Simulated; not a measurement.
Here is a crystal structure:

```cif
data_structure
_symmetry_space_group_name_H-M 'P 1'
_symmetry_Int_Tables_number 1
_cell_length_a 5.6757
_cell_length_b 8.0267
_cell_length_c 29.4735
_cell_angle_alpha 90.000
_cell_angle_beta 90.000
_cell_angle_gamma 90.000
_cell_volume 1342.74
loop_
_atom_site_label
_atom_site_type_symbol
_atom_site_symmetry_multiplicity
_atom_site_Wyckoff_symbol
_atom_site_fract_x
_atom_site_fract_y
_atom_site_fract_z
_atom_site_occupancy
Ga1 Ga 1 a 0.50000 0.75000 0.66512 1
Ga2 Ga 1 a 0.50000 0.25000 0.66512 1
As1 As 1 a 0.75000 0.50000 0.66512 1
As2 As 1 a 0.75000 0.00000 0.66512 1
Ga3 Ga 1 a 0.00000 0.50000 0.59703 1
Ga4 Ga 1 a 0.00000 0.00000 0.59703 1
As3 As 1 a 0.25000 0.25000 0.59703 1
As4 As 1 a 0.25000 0.75000 0.59703 1
Ga5 Ga 1 a 0.49943 0.24982 0.52945 1
Ga6 Ga 1 a 0.49886 0.74974 0.52926 1
As5 As 1 a 0.74881 0.99971 0.52934 1
As6 As 1 a 0.74919 0.49986 0.52941 1
Ga7 Ga 1 a 0.99095 0.00001 0.45996 1
Ga8 Ga 1 a 0.99258 0.49950 0.46017 1
As7 As 1 a 0.23820 0.75006 0.46254 1
As8 As 1 a 0.23894 0.24939 0.46289 1
H1 H 1 a 0.33742 0.75010 0.70837 1
H2 H 1 a 0.33789 0.24989 0.70844 1
H3 H 1 a 0.90856 0.49998 0.70655 1
H4 H 1 a 0.90913 0.99999 0.70647 1
Cl1 Cl 1 a 0.75640 0.00052 0.40086 1
Cl2 Cl 1 a 0.74970 0.49893 0.40222 1
H5 H 1 a 0.39388 0.75010 0.42083 1
H6 H 1 a 0.39576 0.24852 0.42140 1
H7 H 1 a 0.01680 0.45952 0.29256 1
Si1 Si 1 a 0.22981 0.42848 0.32092 1
H8 H 1 a 0.26445 0.56977 0.35314 1
H9 H 1 a 0.19796 0.27121 0.34725 1
H10 H 1 a 0.44288 0.41270 0.29156 1
```

Describe what this structure looks like.

Chemical formula Ga8SiAs8H10Cl2. Counting shared atoms by their share gives 8 Ga, 1 Si, 8 As, 10 H, 2 Cl, or 29 atoms. Cl bonds to one Ga at 2.19 Å. The coordination shell of Si holds four H in a tetrahedral arrangement at 1.49 Å.

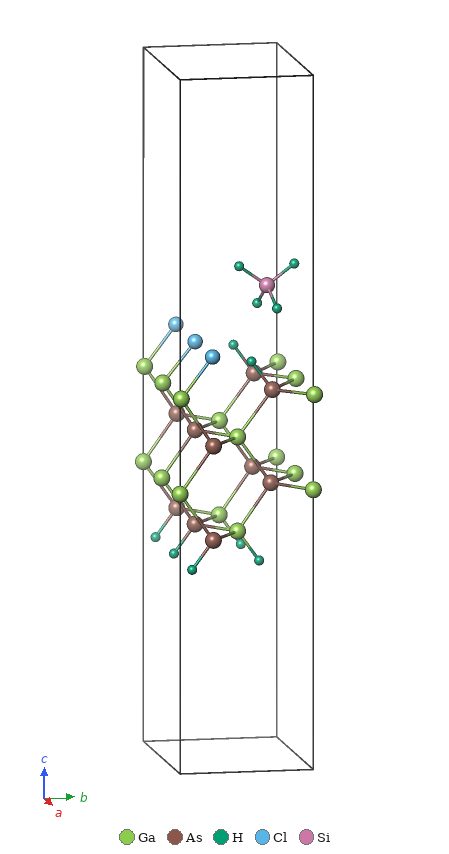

A ball-and-stick rendering, viewed slightly off an axis. One simulation cell is outlined, and atoms on its boundary appear in each equivalent place. Finite groups of bonded atoms are drawn whole. Colours: gallium green, silicon pink, arsenic brown, hydrogen teal, chlorine blue.

The structure comes from a structure as deposited in the Crystallography Open Database, from which, or from its relaxed cell, a slab was cut and an adsorbate added. The atoms were relaxed in a fixed cell with the program, DFT PBE+D3(BJ), scalar-relativistic, plane waves, PAW, but for eight held in place.

Run time: the PBE+D3(BJ) relaxation behind this (29 atoms in its input) took 13 min of wall time on 4 threads of Intel Xeon at 2.7 GHz, with a peak memory of 3.3 GiB. Command: `dft run input.yaml --threads 4 --pin off --max-ram 10240MiB --backend cpu --events-out ev --progress --plain --runs-dir out`. The host was shared with other jobs. The program was a development build.
